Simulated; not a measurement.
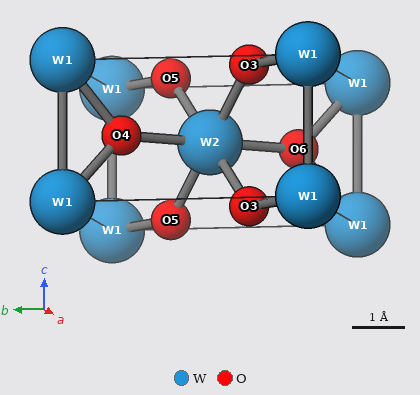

Figure 1. The structure (ball-and-stick view of the cell of the calculation, seen at an oblique angle; atoms are numbered from 1 in the order of the input).

**Single-point calculation, with input and output: WO₂ (part 1 of 3)**

WO₂ (P4₂/mnm, 6 atoms in the cell), computed with DFT LDA+U, scalar-relativistic, plane waves, PAW, Ueff = 6 eV on W atom 1 d; Ueff = 6 eV on W atom 2 d, spin-polarised.

The structure derives from an entry of the Crystallography Open Database. The run did not end well. It belongs to a series of runs on one base structure; here: site moments held. Figures and captions count atoms from 1; the log counts them from 0 in places.

## Input
```yaml
crystal:
  lattice:
    - [4.8600002, 0.0, 0.0]
    - [0.0, 4.8600002, 0.0]
    - [0.0, 0.0, 2.77000011]
  atoms:
    - { symbol: W, position: [0.0, 0.0, 0.0], spin: 0.28 }
    - { symbol: W, position: [0.5, 0.5, 0.5], spin: 0.28 }
    - { symbol: O, position: [0.3, 0.3, 0.0] }
    - { symbol: O, position: [0.2, 0.8, 0.5] }
    - { symbol: O, position: [0.7, 0.7, 0.0] }
    - { symbol: O, position: [0.8, 0.2, 0.5] }
basis:
  ecutwfc: 420
  ecutrho_ratio: 4
kpoints:
  mp_grid: { grid: [4, 4, 7] }
hamiltonian:
  xc: lda
  hubbard:
    sites: [{ site: 0, l: d, u_eff: 6.0 }, { site: 1, l: d, u_eff: 6.0 }]
scf:
  occupations: { method: gaussian, width: 0.05 }
  lower_state_search: "off"
  max_iter: 150
output:
  forces: true
  stress: true
  eigenvalues: true
  populations: true
  hubbard: { sites: [{ site: 0, l: d }, { site: 1, l: d }] }
magnetization:
  spin_polarized: true
  spin_locking: { lock_spins: true }
```

Run as:
```bash
dft run input.yaml --threads 4 --pin off --max-ram 6144MiB --backend cpu --events-out ev --progress --plain --runs-dir out
```

## What the program printed
```
Warning: output.stress: scf.convergence.dr2_threshold = 1e-7 eV (the SCF's general default) is looser than the 6e-10 eV advised for a printed stress (1e-10 eV for each atom of the cell: 6). What an SCF threshold leaves in a stress goes as its square root, and in the free energy as the threshold itself, and one threshold admits the most on a small cell: of the crystals measured, under no hybrid functional and no lock of the moments, on runs that ended without the residual-converged pass, on stresses that held no estimate of that error, the worst erred by over 100 MPa in a component at 1e-7 eV an atom and by under 5 at 1e-10. Set scf.convergence.dr2_threshold to 6e-10 eV or tighter. The threshold is an SCF's pass mark: one that does not reach it within its budget of iterations ends unconverged, or closes short of it on a stop that the run arms, and scf.convergence.dr2_threshold's page says what that costs each kind of run
Warning: output.stress: the lock of the moments that magnetization.spin_locking holds to the close lets an SCF meet its threshold on dr2 anywhere within the lock's freeze window, and the stress can move with the moments there: no threshold on dr2 bounds that. The window is the square root of the freeze energy over magnetization.spin_locking.lambda. Set magnetization.spin_locking.freeze_energy_tol to 1e-7 of magnetization.spin_locking.lambda or tighter (1e-7 eV at magnetization.spin_locking.lambda's default), and hold the SCF's own gates tight with it: the threshold on dr2 and, on a non-collinear run, whose gate on the magnetisation can be let go, scf.convergence.magnetization_residual_energy_tol, under 2e-7 eV over the cell's volume in cubic angstroms (a run under these bars is not thereby shown to hold its stress)
W: projections on atomic orbitals take those of the free atom [Kr 4d10 4f14] 5s2 5p6 5d4 6s2, of charge +0.00 (hamiltonian.pseudopotentials.projection_atoms); the dataset's partial waves leave at most 6.5e-5 of an orbital's norm unspanned inside its sphere
O: projections on atomic orbitals take those of the free atom [He] 2s2 2p4, of charge +0.00 (hamiltonian.pseudopotentials.projection_atoms); the dataset's partial waves leave at most 1.9e-8 of an orbital's norm unspanned inside its sphere
Engine: dft, aarch64-unknown-linux-gnu
Pseudopotentials: kind: paw
Pseudopotential: W, paw, valence charge 14, recommended cutoff 420 eV (normal), W.paw
Pseudopotential: O, paw, valence charge 6, recommended cutoff 420 eV (normal), O.paw
Functional definition: SPW92
  exchange = slater_x
  correlation = pw_c
Crystal: 6 atoms, lattice volume = 65.426 Å³
Basis set: ecut = 420 eV, 1293 PW (Γ)
Bands: 33, of which v1, the nominal top of the filled ones, is band 26 counted from 1 (25 counted from 0)
Symmetry: 16 space group operations
Space group: P42/mnm (ITA 136), of the structure as read, at distance tolerance 4.0e-5 Å
Magnetic group: BNS 136.495 (UNI 1155), of the structure as read, at distance tolerance 4.0e-5 Å
k-points: 24 of 112
Non-local potential: W, projectors of the file, l = 0: 3, l = 1: 2, l = 2: 2, l = 3: 1
Non-local potential: O, projectors of the file, l = 0: 2, l = 1: 2, l = 2: 1
PAW form: soft (Blöchl's): semilocal exchange-correlation on the pseudo side does not see the compensation charge
PAW frozen core: W, regenerated for the run's functional, and the local potential with it (the file was generated under x = pbe(κ = 0.804, μ = 0.2195149727645171), c = pbe(β = 0.06672455060314922))
PAW frozen core: O, regenerated for the run's functional, and the local potential with it (the file was generated under x = pbe(κ = 0.804, μ = 0.2195149727645171), c = pbe(β = 0.06672455060314922))
PAW one-centre angular grid: W, 590 points (default); XC on 64 Gauss nodes
PAW one-centre angular grid: O, 110 points (default); XC on 64 Gauss nodes
Initial density: superposition of atomic densities (chi_scale 0.1, normalization cell, long waves kept (reshape's long-wave potential 0.00 eV rms))
Starting moments: Σ|m| = 0.56 μB on 2 of 6 sites
Initial wavefunctions: pseudopotential atomic-orbital guess
Functional: x = slater, c = lda
SCF iter   1: F=-22461.851251 eV  HF=-22469.650170 eV  |F-HF|=7.80e0  |Δ(HF+E_count)|=         —  Δρ=6.30e-2 (↑5.92e-2 ↓6.30e-2)  dr2=9.67e0  dr2_m=2.76e-2  M=0.831 μB ∫|m|=0.878 μB  β_m=0.30  ethr=3.10e-3  ⟨swp⟩=6.0  Hψ=6768  notcnv=0
preconditioner: auto → Kerker (q_TF=auto, 2.626 Å⁻¹)  [metal: Δε(μ)=0.030 eV  Ē_g=13.321 eV  σ=0.050 eV  W_gap=0.32  n_scr=22 (ndim 8)  ℏωp=27.5 eV  f_vac=0.000  D(μ)=3.47/eV (n_scr^D=38)]
spin=Collinear: Kerker preconditioning applied to the charge; magnetization (m = ρ↑ − ρ↓) channel mixes plain (no charge-response kernel on spin).
SCF iter   2: F=-22466.380601 eV  HF=-22467.953207 eV  |F-HF|=1.57e0  |Δ(HF+E_count)|=    1.70e0  Δρ=3.37e-2 (↑2.93e-2 ↓3.37e-2)  dr2=2.45e0  dr2_m=2.44e-2  M=0.978 μB ∫|m|=1.023 μB  β_m=0.44  ethr=3.10e-3  ⟨swp⟩=2.1  Hψ=2952  notcnv=0  defer=83
SCF iter   3: F=-22467.747386 eV  HF=-22467.660695 eV  |F-HF|=8.67e-2  |Δ(HF+E_count)|=   2.93e-1  Δρ=1.57e-2 (↑1.49e-2 ↓1.57e-2)  dr2=2.13e-1  dr2_m=3.53e-2  M=1.342 μB ∫|m|=1.383 μB  β_m=0.72  ethr=3.10e-3  ⟨swp⟩=2.2  Hψ=2653  notcnv=0  defer=78
SCF iter   4: F=-22468.379234 eV  HF=-22468.070126 eV  |F-HF|=3.09e-1  |Δ(HF+E_count)|=   4.09e-1  Δρ=1.55e-2 (↑1.55e-2 ↓1.08e-2)  dr2=8.42e-2  dr2_m=7.54e-2  M=2.183 μB ∫|m|=2.215 μB  β_m=0.86  ethr=4.09e-4  ⟨swp⟩=2.5  Hψ=3093  notcnv=0  defer=77
SCF iter   5: F=-22468.618921 eV  HF=-22468.485504 eV  |F-HF|=1.33e-1  |Δ(HF+E_count)|=   4.15e-1  Δρ=1.17e-2 (↑1.17e-2 ↓7.02e-3)  dr2=7.06e-2  dr2_m=2.94e-2  M=2.286 μB ∫|m|=2.327 μB  β_m=0.93  ethr=1.62e-4  ⟨swp⟩=2.4  Hψ=2726  notcnv=0  defer=77
SCF iter   6: F=-22468.728966 eV  HF=-22468.722986 eV  |F-HF|=5.98e-3  |Δ(HF+E_count)|=   2.37e-1  Δρ=4.31e-3 (↑4.31e-3 ↓1.72e-3)  dr2=1.25e-2  dr2_m=2.54e-3  M=2.258 μB ∫|m|=2.283 μB  β_m=0.97  ethr=1.36e-4  ⟨swp⟩=2.7  Hψ=3035  notcnv=0  defer=75
SCF iter   7: F=-22468.746468 eV  HF=-22468.737575 eV  |F-HF|=8.89e-3  |Δ(HF+E_count)|=   1.46e-2  Δρ=3.50e-3 (↑3.50e-3 ↓1.30e-3)  dr2=7.17e-3  dr2_m=1.75e-3  M=2.264 μB ∫|m|=2.277 μB  β_m=0.50  ethr=2.40e-5  ⟨swp⟩=2.4  Hψ=2554  notcnv=0  defer=69
SCF iter   8: F=-22468.762469 eV  HF=-22468.758394 eV  |F-HF|=4.08e-3  |Δ(HF+E_count)|=   2.08e-2  Δρ=2.27e-3 (↑2.27e-3 ↓1.39e-3)  dr2=1.27e-3  dr2_m=1.57e-3  M=2.286 μB ∫|m|=2.290 μB  β_m=0.84  ethr=1.38e-5  ⟨swp⟩=2.1  Hψ=3014  notcnv=0  defer=69
SCF iter   9: F=-22468.773742 eV  HF=-22468.767295 eV  |F-HF|=6.45e-3  |Δ(HF+E_count)|=   8.90e-3  Δρ=2.46e-3 (↑2.46e-3 ↓7.19e-4)  dr2=2.72e-3  dr2_m=9.16e-4  M=2.286 μB ∫|m|=2.288 μB  β_m=0.87  ethr=2.45e-6  ⟨swp⟩=2.6  Hψ=3408  notcnv=0  defer=69
SCF iter  10: F=-22468.775921 eV  HF=-22468.775393 eV  |F-HF|=5.28e-4  |Δ(HF+E_count)|=   8.10e-3  Δρ=6.94e-4 (↑6.94e-4 ↓2.91e-4)  dr2=2.17e-4  dr2_m=8.70e-5  M=2.286 μB ∫|m|=2.289 μB  β_m=0.93  ethr=2.45e-6  ⟨swp⟩=2.4  Hψ=2775  notcnv=0  defer=67
SCF iter  11: F=-22468.775672 eV  HF=-22468.775693 eV  |F-HF|=2.03e-5  |Δ(HF+E_count)|=   2.99e-4  Δρ=1.67e-4 (↑1.27e-4 ↓1.67e-4)  dr2=3.30e-5  dr2_m=2.91e-6  M=2.286 μB ∫|m|=2.289 μB  β_m=0.81  ethr=4.17e-7  ⟨swp⟩=2.0  Hψ=2718  notcnv=0  defer=65
SCF iter  12: F=-22468.775477 eV  HF=-22468.775472 eV  |F-HF|=5.61e-6  |Δ(HF+E_count)|=   2.21e-4  Δρ=6.71e-5 (↑6.71e-5 ↓3.14e-5)  dr2=1.08e-6  dr2_m=1.02e-6  M=2.286 μB ∫|m|=2.289 μB  β_m=0.91  ethr=6.34e-8  ⟨swp⟩=2.0  Hψ=2357  notcnv=0  defer=65
SCF iter  13: F=-22468.775043 eV  HF=-22468.775036 eV  |F-HF|=6.86e-6  |Δ(HF+E_count)|=   4.36e-4  Δρ=8.21e-5 (↑8.21e-5 ↓1.95e-5)  dr2=3.16e-6  dr2_m=1.05e-6  M=2.286 μB ∫|m|=2.289 μB  β_m=0.91  ethr=2.08e-9  ⟨swp⟩=3.0  Hψ=3166  notcnv=0  defer=65
SCF iter  14: F=-22468.775101 eV  HF=-22468.775101 eV  |F-HF|=5.39e-8  |Δ(HF+E_count)|=   6.50e-5  Δρ=8.71e-6 (↑8.71e-6 ↓3.65e-6)  dr2=5.74e-8  dr2_m=1.41e-8  M=2.286 μB ∫|m|=2.289 μB  ethr=1.92e-10  ⟨swp⟩=10.1  Hψ=8461  notcnv=0
Constraint outer step 1 at iter 14: max|Δm| = 1.98e-1 μB  λ_eff = 1.000 eV/μB²  [c0 t0: gradient δμ = +3.954e-1 eV/μB]
Mixer restart at iter 14: flushing history
SCF iter  15: F=-22468.804605 eV  HF=-22468.792983 eV  |F-HF|=1.16e-2  |Δ(HF+E_count)|=         —  Δρ=3.90e-3 (↑3.90e-3 ↓3.86e-3)  dr2=2.06e-4  dr2_m=8.96e-3  M=2.160 μB ∫|m|=2.161 μB  β_m=0.91  ethr=1.10e-10  ⟨swp⟩=7.1  Hψ=7784  notcnv=0
SCF iter  16: F=-22468.736675 eV  HF=-22468.722965 eV  |F-HF|=1.37e-2  |Δ(HF+E_count)|=   7.00e-2  Δρ=2.84e-3 (↑2.68e-3 ↓2.84e-3)  dr2=1.10e-4  dr2_m=4.54e-3  M=2.013 μB ∫|m|=2.019 μB  β_m=0.54  ethr=3.96e-7  ⟨swp⟩=2.8  Hψ=3510  notcnv=0  defer=45
SCF iter  17: F=-22468.715647 eV  HF=-22468.710045 eV  |F-HF|=5.60e-3  |Δ(HF+E_count)|=   1.29e-2  Δρ=1.73e-3 (↑1.63e-3 ↓1.73e-3)  dr2=6.26e-5  dr2_m=1.68e-3  M=2.000 μB ∫|m|=2.010 μB  β_m=0.98  ethr=2.11e-7  ⟨swp⟩=2.5  Hψ=2931  notcnv=0  defer=46
SCF iter  18: F=-22468.697036 eV  HF=-22468.696944 eV  |F-HF|=9.14e-5  |Δ(HF+E_count)|=   1.31e-2  Δρ=2.91e-4 (↑2.43e-4 ↓2.91e-4)  dr2=1.40e-5  dr2_m=3.90e-5  M=1.998 μB ∫|m|=2.012 μB  β_m=0.99  ethr=1.20e-7  ⟨swp⟩=3.0  Hψ=3317  notcnv=0  defer=48
SCF iter  19: F=-22468.692063 eV  HF=-22468.692071 eV  |F-HF|=7.88e-6  |Δ(HF+E_count)|=   4.87e-3  Δρ=9.81e-5 (↑9.81e-5 ↓5.60e-5)  dr2=1.03e-5  dr2_m=5.07e-7  M=1.995 μB ∫|m|=2.009 μB  ethr=2.70e-8  ⟨swp⟩=2.2  Hψ=2970  notcnv=0  defer=54
Constraint outer step 2 at iter 19: max|Δm| = 1.06e-1 μB  λ_eff = 1.000 eV/μB²  [c0 t0: secant δμ = +4.531e-1 eV/μB]
Mixer restart at iter 19: flushing history
SCF iter  20: F=-22468.783488 eV  HF=-22468.742090 eV  |F-HF|=4.14e-2  |Δ(HF+E_count)|=         —  Δρ=6.43e-3 (↑6.43e-3 ↓6.03e-3)  dr2=2.86e-4  dr2_m=2.32e-2  M=1.714 μB ∫|m|=1.892 μB  β_m=0.99  ethr=1.99e-8  ⟨swp⟩=5.6  Hψ=5943  notcnv=0  defer=55
SCF iter  21: F=-22468.586878 eV  HF=-22468.585207 eV  |F-HF|=1.67e-3  |Δ(HF+E_count)|=   1.57e-1  Δρ=1.12e-3 (↑1.08e-3 ↓1.12e-3)  dr2=6.59e-5  dr2_m=6.85e-4  M=1.714 μB ∫|m|=1.920 μB  β_m=0.99  ethr=5.50e-7  ⟨swp⟩=3.1  Hψ=3972  notcnv=0  defer=62
SCF iter  22: F=-22468.593113 eV  HF=-22468.593041 eV  |F-HF|=7.24e-5  |Δ(HF+E_count)|=   7.83e-3  Δρ=3.37e-4 (↑3.37e-4 ↓2.92e-4)  dr2=2.00e-5  dr2_m=5.26e-5  M=1.709 μB ∫|m|=1.927 μB  ethr=1.27e-7  ⟨swp⟩=2.5  Hψ=3000  notcnv=0  defer=70
Constraint outer step 3 at iter 22: max|Δm| = 1.20e-2 μB  λ_eff = 1.000 eV/μB²  [c0 t0: secant δμ = +5.826e-2 eV/μB]
Mixer restart at iter 22: flushing history
SCF iter  23: F=-22468.594936 eV  HF=-22468.593995 eV  |F-HF|=9.41e-4  |Δ(HF+E_count)|=         —  Δρ=1.00e-3 (↑9.26e-4 ↓1.00e-3)  dr2=3.40e-5  dr2_m=5.45e-4  M=1.676 μB ∫|m|=1.923 μB  β_m=0.99  ethr=3.85e-8  ⟨swp⟩=3.0  Hψ=3440  notcnv=0  defer=70
SCF iter  24: F=-22468.571911 eV  HF=-22468.569164 eV  |F-HF|=2.75e-3  |Δ(HF+E_count)|=   2.48e-2  Δρ=1.39e-3 (↑1.24e-3 ↓1.39e-3)  dr2=1.02e-4  dr2_m=1.01e-3  M=1.593 μB ∫|m|=1.899 μB  β_m=1.00  ethr=6.54e-8  ⟨swp⟩=2.6  Hψ=2946  notcnv=0  defer=70  recentre
SCF iter  25: F=-22468.574670 eV  HF=-22468.573219 eV  |F-HF|=1.45e-3  |Δ(HF+E_count)|=   4.06e-3  Δρ=9.96e-4 (↑8.88e-4 ↓9.96e-4)  dr2=6.46e-5  dr2_m=5.15e-4  M=1.632 μB ∫|m|=1.911 μB  β_m=1.00  ethr=6.54e-8  ⟨swp⟩=2.1  Hψ=2585  notcnv=0  defer=70
SCF iter  26: F=-22468.578962 eV  HF=-22468.578066 eV  |F-HF|=8.95e-4  |Δ(HF+E_count)|=   4.85e-3  Δρ=8.25e-4 (↑7.27e-4 ↓8.25e-4)  dr2=2.39e-5  dr2_m=3.54e-4  M=1.659 μB ∫|m|=1.920 μB  β_m=0.94  ethr=6.54e-8  ⟨swp⟩=2.2  Hψ=2475  notcnv=0  defer=70
SCF iter  27: F=-22468.586793 eV  HF=-22468.586359 eV  |F-HF|=4.34e-4  |Δ(HF+E_count)|=   8.29e-3  Δρ=5.81e-4 (↑5.55e-4 ↓5.81e-4)  dr2=2.52e-5  dr2_m=1.86e-4  M=1.704 μB ∫|m|=1.934 μB  β_m=0.86  ethr=4.60e-8  ⟨swp⟩=2.5  Hψ=2831  notcnv=0  defer=70
SCF iter  28: F=-22468.590852 eV  HF=-22468.590232 eV  |F-HF|=6.20e-4  |Δ(HF+E_count)|=   3.87e-3  Δρ=6.95e-4 (↑6.48e-4 ↓6.95e-4)  dr2=2.09e-5  dr2_m=2.65e-4  M=1.711 μB ∫|m|=1.935 μB  β_m=0.93  ethr=4.60e-8  ⟨swp⟩=2.0  Hψ=2626  notcnv=0  defer=70
SCF iter  29: F=-22468.590956 eV  HF=-22468.590327 eV  |F-HF|=6.29e-4  |Δ(HF+E_count)|=   9.52e-5  Δρ=6.99e-4 (↑6.52e-4 ↓6.99e-4)  dr2=2.13e-5  dr2_m=2.68e-4  M=1.711 μB ∫|m|=1.935 μB  β_m=0.97  ethr=4.01e-8  ⟨swp⟩=1.0  Hψ=1516  notcnv=0  defer=70
SCF iter  30: F=-22468.592119 eV  HF=-22468.591393 eV  |F-HF|=7.26e-4  |Δ(HF+E_count)|=   1.07e-3  Δρ=7.50e-4 (↑6.98e-4 ↓7.50e-4)  dr2=2.31e-5  dr2_m=3.08e-4  M=1.712 μB ∫|m|=1.935 μB  β_m=0.73  ethr=4.01e-8  ⟨swp⟩=1.1  Hψ=1518  notcnv=0  defer=70
SCF iter  31: F=-22468.590802 eV  HF=-22468.590181 eV  |F-HF|=6.21e-4  |Δ(HF+E_count)|=   1.21e-3  Δρ=6.95e-4 (↑6.50e-4 ↓6.95e-4)  dr2=1.99e-5  dr2_m=2.65e-4  M=1.711 μB ∫|m|=1.935 μB  β_m=0.03  ethr=4.01e-8  ⟨swp⟩=1.5  Hψ=1592  notcnv=0  defer=70
SCF iter  32: F=-22468.591947 eV  HF=-22468.591352 eV  |F-HF|=5.95e-4  |Δ(HF+E_count)|=   1.17e-3  Δρ=6.85e-4 (↑6.60e-4 ↓6.85e-4)  dr2=3.19e-5  dr2_m=2.62e-4  M=1.710 μB ∫|m|=1.935 μB  β_m=0.04  ethr=3.83e-8  ⟨swp⟩=2.4  Hψ=2234  notcnv=0  defer=70
SCF iter  33: F=-22468.587603 eV  HF=-22468.587126 eV  |F-HF|=4.77e-4  |Δ(HF+E_count)|=   4.23e-3  Δρ=6.30e-4 (↑6.15e-4 ↓6.30e-4)  dr2=2.56e-5  dr2_m=2.25e-4  M=1.708 μB ∫|m|=1.935 μB  β_m=0.05  ethr=3.83e-8  ⟨swp⟩=2.0  Hψ=2609  notcnv=0  defer=70
SCF iter  34: F=-22468.585666 eV  HF=-22468.585239 eV  |F-HF|=4.26e-4  |Δ(HF+E_count)|=   1.89e-3  Δρ=5.77e-4 (↑5.51e-4 ↓5.77e-4)  dr2=2.29e-5  dr2_m=1.85e-4  M=1.700 μB ∫|m|=1.933 μB  β_m=0.10  ethr=3.83e-8  ⟨swp⟩=2.1  Hψ=2358  notcnv=0  defer=70
SCF iter  35: F=-22468.576439 eV  HF=-22468.575080 eV  |F-HF|=1.36e-3  |Δ(HF+E_count)|=   1.02e-2  Δρ=1.01e-3 (↑9.46e-4 ↓1.01e-3)  dr2=6.86e-5  dr2_m=5.55e-4  M=1.637 μB ∫|m|=1.913 μB  β_m=0.09  ethr=3.83e-8  ⟨swp⟩=2.5  Hψ=2893  notcnv=0  defer=70  recentre
SCF iter  36: F=-22468.594361 eV  HF=-22468.593467 eV  |F-HF|=8.94e-4  |Δ(HF+E_count)|=   1.84e-2  Δρ=8.64e-4 (↑8.29e-4 ↓8.64e-4)  dr2=3.95e-5  dr2_m=4.19e-4  M=1.713 μB ∫|m|=1.936 μB  β_m=0.07  ethr=3.83e-8  ⟨swp⟩=3.0  Hψ=3222  notcnv=0  defer=70
SCF iter  37: F=-22468.590738 eV  HF=-22468.590117 eV  |F-HF|=6.21e-4  |Δ(HF+E_count)|=   3.35e-3  Δρ=6.93e-4 (↑6.47e-4 ↓6.93e-4)  dr2=2.24e-5  dr2_m=2.63e-4  M=1.711 μB ∫|m|=1.935 μB  β_m=0.17  ethr=3.83e-8  ⟨swp⟩=2.1  Hψ=2677  notcnv=0  defer=70
SCF iter  38: F=-22468.592408 eV  HF=-22468.591658 eV  |F-HF|=7.50e-4  |Δ(HF+E_count)|=   1.54e-3  Δρ=7.62e-4 (↑7.11e-4 ↓7.62e-4)  dr2=2.78e-5  dr2_m=3.17e-4  M=1.713 μB ∫|m|=1.936 μB  β_m=0.24  ethr=3.83e-8  ⟨swp⟩=1.6  Hψ=1695  notcnv=0  defer=70
SCF iter  39: F=-22468.592706 eV  HF=-22468.591926 eV  |F-HF|=7.80e-4  |Δ(HF+E_count)|=   2.68e-4  Δρ=7.77e-4 (↑7.26e-4 ↓7.77e-4)  dr2=2.81e-5  dr2_m=3.30e-4  M=1.713 μB ∫|m|=1.936 μB  β_m=0.40  ethr=3.83e-8  ⟨swp⟩=1.0  Hψ=1508  notcnv=0  defer=70
SCF iter  40: F=-22468.591106 eV  HF=-22468.590464 eV  |F-HF|=6.42e-4  |Δ(HF+E_count)|=   1.46e-3  Δρ=7.07e-4 (↑6.59e-4 ↓7.07e-4)  dr2=2.26e-5  dr2_m=2.73e-4  M=1.711 μB ∫|m|=1.935 μB  β_m=0.10  ethr=3.83e-8  ⟨swp⟩=1.6  Hψ=1711  notcnv=0  defer=70
SCF iter  41: F=-22468.590255 eV  HF=-22468.589674 eV  |F-HF|=5.81e-4  |Δ(HF+E_count)|=   7.91e-4  Δρ=6.73e-4 (↑6.27e-4 ↓6.73e-4)  dr2=2.02e-5  dr2_m=2.47e-4  M=1.711 μB ∫|m|=1.935 μB  β_m=0.07  ethr=3.83e-8  ⟨swp⟩=1.2  Hψ=1522  notcnv=0  defer=70
SCF iter  42: F=-22468.588683 eV  HF=-22468.588190 eV  |F-HF|=4.93e-4  |Δ(HF+E_count)|=   1.48e-3  Δρ=6.17e-4 (↑5.71e-4 ↓6.17e-4)  dr2=1.58e-5  dr2_m=2.07e-4  M=1.708 μB ∫|m|=1.935 μB  β_m=0.09  ethr=3.83e-8  ⟨swp⟩=1.8  Hψ=1791  notcnv=0  defer=70
SCF iter  43: F=-22468.584183 eV  HF=-22468.583714 eV  |F-HF|=4.69e-4  |Δ(HF+E_count)|=   4.48e-3  Δρ=6.01e-4 (↑5.58e-4 ↓6.01e-4)  dr2=1.45e-5  dr2_m=1.97e-4  M=1.692 μB ∫|m|=1.930 μB  β_m=0.22  ethr=3.05e-8  ⟨swp⟩=2.1  Hψ=2731  notcnv=0  defer=70
```

Run time: the run behind this (6 atoms in its input) lasted 21 s of wall time on 4 threads of Arm Neoverse V1, with a peak memory of 0.39 GiB. The host was shared with other jobs. The program was a development build.
